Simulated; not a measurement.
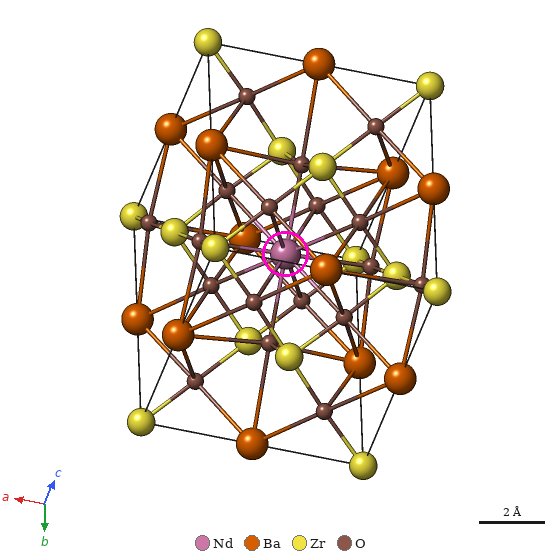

The figure gives a ball-and-stick picture of the atoms, viewed from a general direction. The wireframe shows the supercell. The host is BaZrO3, in a cell of 20 sites, and the cell is neutral. A ring marks the defect's site.

> Where does the cell differ from the host, and how?

Neodymium on a barium site (a substitutional impurity). It is bonded to twelve O in a distorted cuboctahedral arrangement at about 2.8 to 3.1 Å.

The atoms were relaxed in the host's cell with DFT PBE+U, scalar-relativistic, plane waves, PAW.

Cost: the PBE+U relaxation behind this (20 atoms in its input) took 2 min of wall time on 8 threads of Arm Neoverse V1, with a peak memory of 1.5 GiB. The machine was shared, so the time is rough. The program was a development build.
